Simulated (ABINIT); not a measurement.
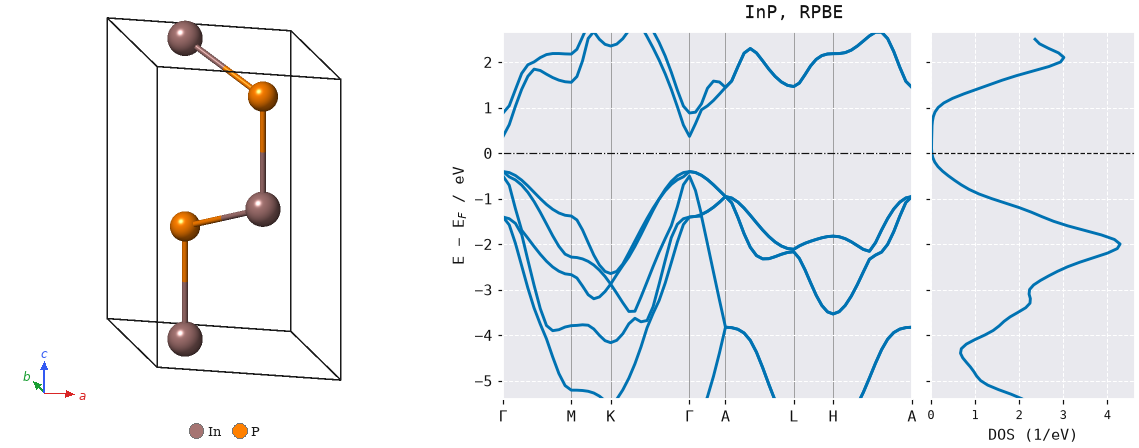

Band structure and density of states, beside the structure. Energies are counted from the Fermi level. The path runs straight from each named point to the next. The DOS curve is built from the levels of the k mesh with Gaussians 0.55 eV wide, which also blur the band edges; ripples of that width can come from the mesh.

System: wurtzite InP, space group P6_3mc (No. 186), 4 atoms in the cell.

```
In P
1.0
     4.16811    0.00000    0.00000
    -2.08406    3.60969    0.00000
     0.00000    0.00000    6.83999
In P
2 2
Direct
  0.33333 0.66667 0.00020
  0.66667 0.33333 0.50020
  0.33333 0.66667 0.37480
  0.66667 0.33333 0.87480
```

Method: RPBE, JTH PAW PBE v2.0, no spin polarisation, no spin-orbit coupling, 7×7×4 k mesh, 599 eV cutoff (ABINIT).

Question: Read off the fundamental gap and say whether it is direct.

Answer: The material is gapped. The gap along this path is 0.77 eV and direct: both edges lie at Γ.

Question: Where is the tallest peak of the filled states in the window?

Answer: Within the window shown, the tallest peak of the filled states lies 1.6 eV under the valence-band top, at about 4.3 states per eV and cell.

Question: How many bands meet at the valence-band top?

Answer: Two bands meet at the valence-band top at Γ: it is doubly degenerate (spin aside). The next level lies only 0.10 eV lower.

The PAW data sets were made with another functional. Spin-orbit coupling is left out, which matters for In. LDA, GGA and most meta-GGA functionals understate gaps. The cell is at 3 GPa in this functional. The usual form of InP is zincblende.

Cost: the RPBE band structure behind this (4 atoms in its input) needed 3.5 min of wall time on one thread of Arm Neoverse V1. Launch command: `abinit run.abi > log 2>&1`. The host was shared with other jobs, which can slow a run.
